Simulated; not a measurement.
A series of calculations on SnO

### Relaxation

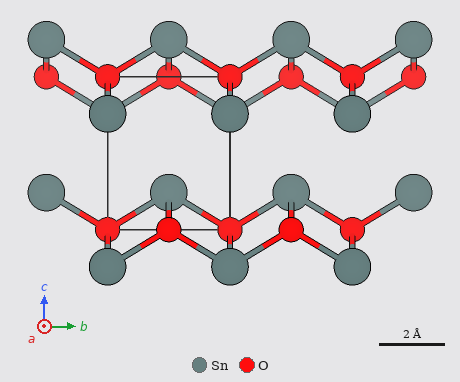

Crystalline SnO (set up in Pmmn), before the relaxation. Style: ball-and-stick. Shown: the cell of the calculation, repeated 1 × 2 × 1 with one cell outlined, along the a axis.

Case: uniaxial strain along a of +2.0 %; b, c and atoms relaxed.

Computed with an electronic-structure code, DFT PBEsol, scalar-relativistic, plane waves, PAW.

Input file:
```yaml
crystal:
  lattice:
    - [3.8813998622, 0.0, 0.0]
    - [0.0, 3.7862675126, 0.0]
    - [0.0, 0.0, 4.7296644307]
  atoms:
    - { symbol: Sn, position: [0.0, 0.5, 0.2423994222] }
    - { symbol: Sn, position: [0.5, 0.0, 0.7576005778] }
    - { symbol: O, position: [0.5, 0.5, 0.0] }
    - { symbol: O, position: [0.0, 0.0, 0.0] }
basis:
  ecutwfc: 420
kpoints:
  mp_grid: { grid: [14, 14, 12] }
hamiltonian:
  xc: pbesol
scf:
  occupations: { method: gaussian, width: 0.1 }
output:
  forces: true
  stress: true
  eigenvalues: true
relax:
  adjacent_minimum: "off"
  f_tol: 0.008
  max_steps: 40
  cell: { stress_tol: 0.015, fix: [a, angles] }
```

Command:
```bash
dft run input.yaml --threads 1 --pin off --max-ram 2560MiB --backend cpu --events-out ev --progress --plain --runs-dir out
```

**What does the optimiser find from here?**

Over 4 accepted moves (6 points after the start) the energy falls by 6.5 meV per cell of the calculation. The largest force component goes from 0.15 to 0.00021 eV/Å. The pressure goes from −1.05 to −0.16 GPa. The SCF was repeated twice at an unchanged geometry on a basis and grid sized afresh for the cell, which shifted the energy by 1.5 meV per cell of the calculation at most. The largest moves relative to the cell, 0.034 Å, are those of O3 and O4. O3 goes along +c. By element the largest moves are O 0.034 Å, Sn 0.001 Å. The drawn cell changes as follows: a unchanged at 3.881 Å, b 3.786 → 3.740 Å (−1.2 %), c 4.730 → 4.749 Å (+0.4 %); the volume changes by −0.8 %. Near-neighbour distances that change, for instance: Sn1–O3 2.254 → 2.239 Å. Bond angles that change, for instance: Sn2–O3–Sn2 117.6° → 115.3°, O4–Sn1–O4 117.6° → 115.3°. The space group stays Pmmn (No. 59).

After the run, drawn alike:

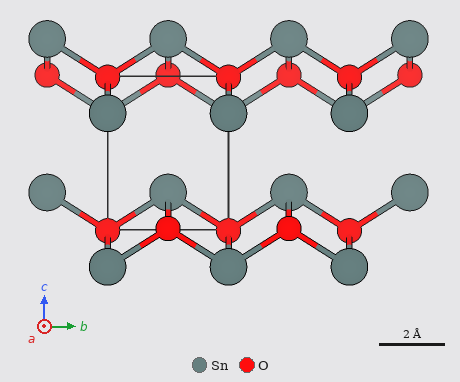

### Relaxation

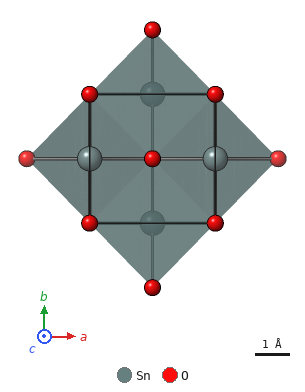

This is the input geometry for a relaxation of a crystal of SnO (set up in Pmmn). A polyhedral model of the cell of the calculation, seen along the c axis.

Case: uniaxial strain along a of -2.0 %; b, c and atoms relaxed.

Method: DFT PBEsol, scalar-relativistic, plane waves, PAW.

The input:
```yaml
crystal:
  lattice:
    - [3.7291881028, 0.0, 0.0]
    - [0.0, 3.8243204524, 0.0]
    - [0.0, 0.0, 4.7771987465]
  atoms:
    - { symbol: Sn, position: [0.0, 0.5, 0.2423994222] }
    - { symbol: Sn, position: [0.5, 0.0, 0.7576005778] }
    - { symbol: O, position: [0.5, 0.5, 0.0] }
    - { symbol: O, position: [0.0, 0.0, 0.0] }
basis:
  ecutwfc: 420
kpoints:
  mp_grid: { grid: [14, 14, 12] }
hamiltonian:
  xc: pbesol
scf:
  occupations: { method: gaussian, width: 0.1 }
output:
  forces: true
  stress: true
  eigenvalues: true
relax:
  adjacent_minimum: "off"
  f_tol: 0.008
  max_steps: 40
  cell: { stress_tol: 0.015, fix: [a, angles] }
```

Launched with:
```bash
dft run input.yaml --threads 1 --pin off --max-ram 2560MiB --backend cpu --events-out ev --progress --plain --runs-dir out
```

What does the optimiser find from here?

Answer. The energy falls by 1.9 meV per atom in 6 accepted moves (10 points after the start). Largest force component: 0.17 eV/Å at the start, under 0.0001 eV/Å at the end. Pressure: 1.25 GPa at the start and 0.15 GPa at the end. The line search rejected the trial step at point 3 of the run, counted from 0. At 3 points the geometry stayed and the basis and grid were re-selected for the new cell (energy shift of 0.5 meV per atom at most each time). The largest moves relative to the cell, 0.034 Å, are those of O3 and O4. O4 goes along +c. Sn stays in place. Cell: a unchanged at 3.729 Å, b 3.824 → 3.872 Å (+1.2 %), c 4.777 → 4.758 Å (−0.4 %). Volume +0.8 %. Near-neighbour distances that change, for instance: Sn1–O3 2.195 → 2.211 Å. Bond angles that change, for instance: O4–Sn1–O4 117.6° → 119.9°, Sn2–O3–Sn2 117.6° → 119.9°. The space group stays Pmmn (No. 59).

History of the run:

| step | E − E(0), meV/atom | largest force component, eV/Å | pressure, GPa | volume, Å³/atom | note |
| --- | --- | --- | --- | --- | --- |
| 0 | 0.00 | 0.1712 | 1.25 | 17.033 |  |
| 1 | -1.33 | 0.0568 | 0.38 | 17.142 |  |
| 2 | -1.36 | 0.0164 | 0.19 | 17.176 |  |
| 3 | -1.43 | 0.0283 | 0.10 | 17.154 | rejected |
| 4 | -1.39 | 0.0005 | 0.16 | 17.169 |  |
| 5 | -1.40 | 0.0000 | 0.17 | 17.166 |  |
| 6 | -1.91 | 0.0004 | 0.21 | 17.166 | same geometry, new basis |
| 7 | -1.90 | 0.0008 | 0.16 | 17.172 |  |
| 8 | -1.91 | 0.0008 | 0.17 | 17.172 | same geometry, new basis |
| 9 | -1.91 | 0.0000 | 0.15 | 17.174 |  |
| 10 | -1.91 | 0.0000 | 0.15 | 17.174 | same geometry, new basis |

The end point in the same view:

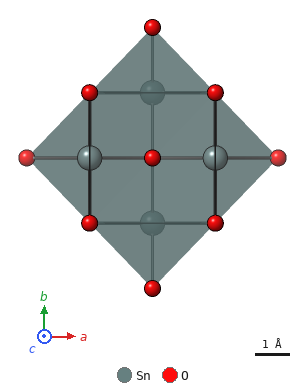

### A change

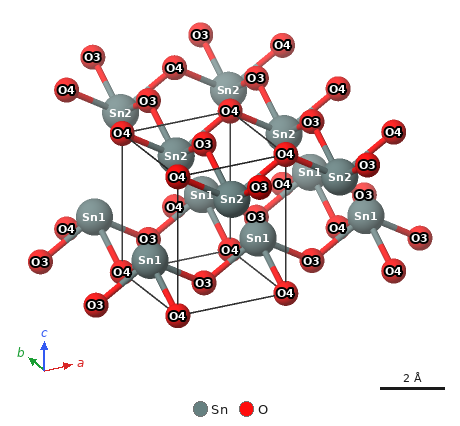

This is a crystal of SnO (set up in P4/nmm). Style: ball-and-stick. Shown: the cell of the calculation, repeated 2 × 2 × 1 with one cell outlined, from a free direction.

Method: DFT PBEsol, scalar-relativistic, plane waves, PAW. (plane-wave cutoff 420 eV; k-point mesh 14 × 14 × 12; occupations gaussian; smearing width 0.1 eV; no spin polarisation)

Change: Uniaxial strain along a, −2.0 %, is applied. The b and c axes and the atoms are relaxed.

> Predict the response.

The energy changes by less than 1 meV per atom. Pressure: 0.0 GPa before, 0.2 GPa after. The principal stresses (compression positive) are 0.5 GPa along a and none across it. Cell: a 3.805 → 3.729 Å (−2.0 %), b 3.805 → 3.872 Å (+1.7 %), c 4.753 → 4.758 Å (+0.1 %). Volume −0.2 %. The largest moves relative to the cell, 0.034 Å, are those of O3 and O4. O4 goes along +c. Sn stays in place. Near-neighbour distances before and after: O–Sn 2.224 → 2.211 to 2.236 Å. The space group (tolerance 0.01 Å) goes from P4/nmm (No. 129) to Pmmn (No. 59).

Drawn alike, the variant:

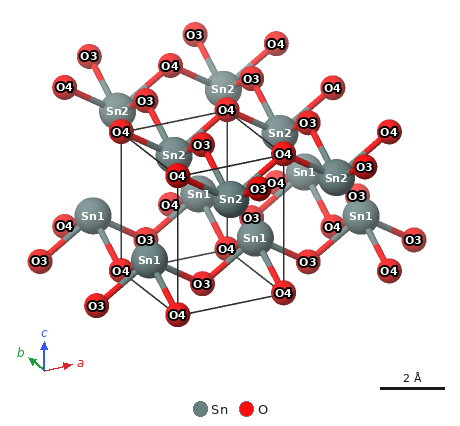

Wall-clock times with 4 atoms in the input, where recorded: PBEsol single point, 21 s on one thread of Arm Neoverse V2; PBEsol cell relaxation (2 runs), 4.7 to 7.2 min each on one thread of Intel Xeon Platinum 8259CL (Skylake/Cascade Lake). This isn't a like-for-like benchmark. The hosts were shared with other jobs. The program was a development build.
